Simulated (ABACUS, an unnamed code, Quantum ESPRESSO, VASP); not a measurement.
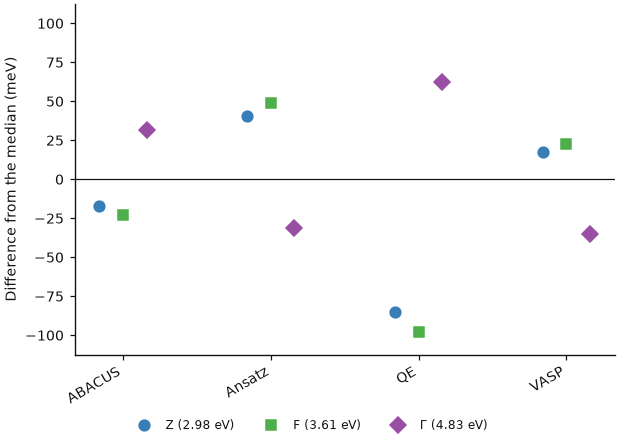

Lowest conduction level at each named k point, counted from the valence-band top at Z, for KO3I, space group R3m, 5 atoms in the primitive cell; a = 6.340 Å, c = 7.924 Å (hexagonal axes). Four programs ran PBE (no spin polarisation, no spin-orbit coupling) on the same cell and 6×6×6 k mesh. The plot shows each result less the median of the plane-wave runs, which the legend gives. In reduced coordinates of the cell that was run, Z is (0.5, 0.5, 0.5) and F is (0.5, 0.5, 0). The cell is at 6 GPa in the unnamed code.

Question: What spread should one expect between these programs?

Answer: The plane-wave programs (unnamed code, ABACUS, VASP and Quantum ESPRESSO) agree within 147 meV at these points; their potentials differ as well, also in the shells treated as valence.

| program | kind | valence electrons | Z (eV) | F (eV) | Γ (eV) |
| --- | --- | --- | --- | --- | --- |
| ABACUS | plane waves | 34 | 2.965 | 3.591 | 4.866 |
| unnamed code | plane waves | 44 | 3.023 | 3.663 | 4.803 |
| Quantum ESPRESSO | plane waves | 34 | 2.897 | 3.516 | 4.897 |
| VASP | plane waves | 34 | 2.999 | 3.636 | 4.799 |

Settings. PseudoDojo NC SR 0.4.1 PBE standard, 1143 eV cutoff, Fermi-Dirac smearing of 0.05 eV (ABACUS 3.10.1). Unnamed-code PAW, 420 eV cutoff, Fermi-Dirac smearing of 0.05 eV (unnamed code). SSSP 1.3 efficiency PBE, 816 eV cutoff, Fermi-Dirac smearing of 0.05 eV (Quantum ESPRESSO). VASP PAW PBE potentials, release 64 (I, K_sv, O), 520 eV cutoff, Fermi-Dirac smearing of 0.05 eV (VASP).

Spin-orbit coupling is left out, which matters for I. LDA, GGA and most meta-GGA functionals understate gaps.

Run times:

- unnamed code: 7 s of wall time on 2 threads of an Intel Xeon at 2.7 GHz, started by `dft run input.yaml --threads 2 --pin off --max-ram 5120MiB --backend cpu --events-out ev --progress --plain --runs-dir out`.
- ABACUS: on 4 cores (one MPI rank each) of an Intel Xeon Platinum 8259CL (Skylake/Cascade Lake), started by `OMP_NUM_THREADS=1 mpirun -np 4 abacus > log`.
- VASP: on 1 core of an Intel Xeon Platinum 8488C (Sapphire Rapids), started by `mpirun -np 1 vasp_std > vasp.out`.
- Quantum ESPRESSO: on 1 thread of an Arm Neoverse V1, started by `OMP_NUM_THREADS=1 pw.x -in pw.in > pw.out`.

Each run was timed once on a shared host, so it is rough. A time includes anything else that the run computed. The unnamed code was a development build. Quantum ESPRESSO was version 7.5.
